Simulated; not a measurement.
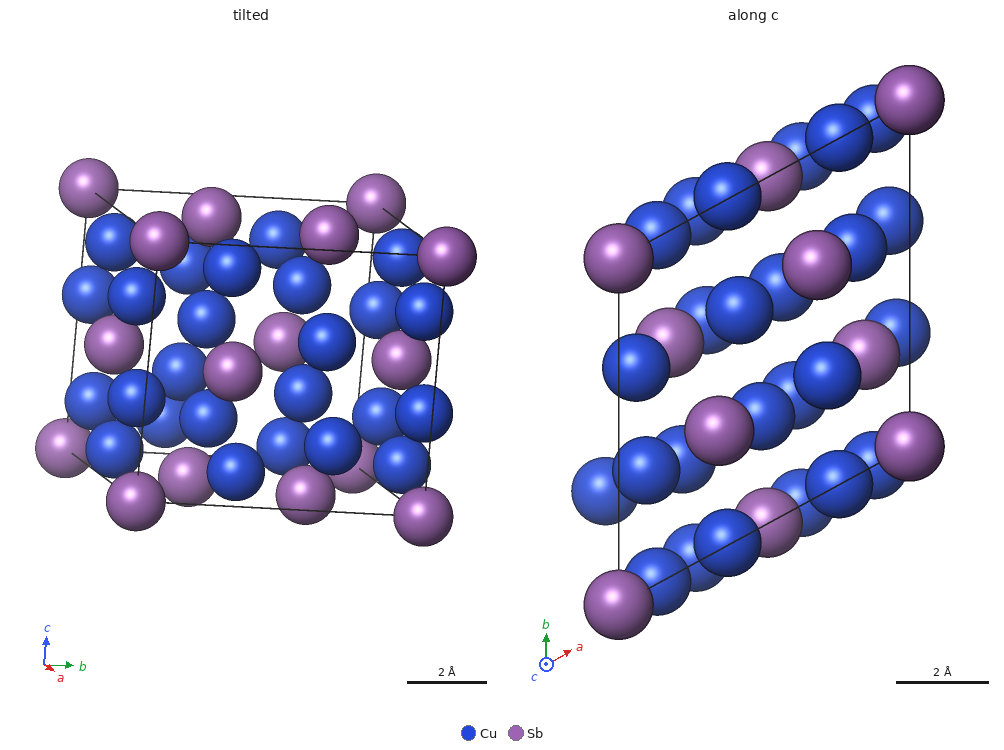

We look at a spheres-only model of the crystal slightly off an axis and along the c axis. One unit cell is framed, with atoms on its boundary repeated.

The stoichiometry is Cu3Sb. The structure is triclinic, space group P1. It is a distorted form of a face-centred cubic structure, space group Fm-3m (No. 225) within 0.45 Å: D0₃ (BiF₃ or Fe₃Al type). Cell content: 18 Cu, 6 Sb, that is 6 formula units.

Provenance: a structure listed in the Materials Project. The cell is a frame of a molecular-dynamics run on it. A calculation with the program used it as input.

At this level of theory the cell isn't at rest (force components up to 0.6 eV/Å), so its distances can differ from those at equilibrium, the more so the softer the solid.
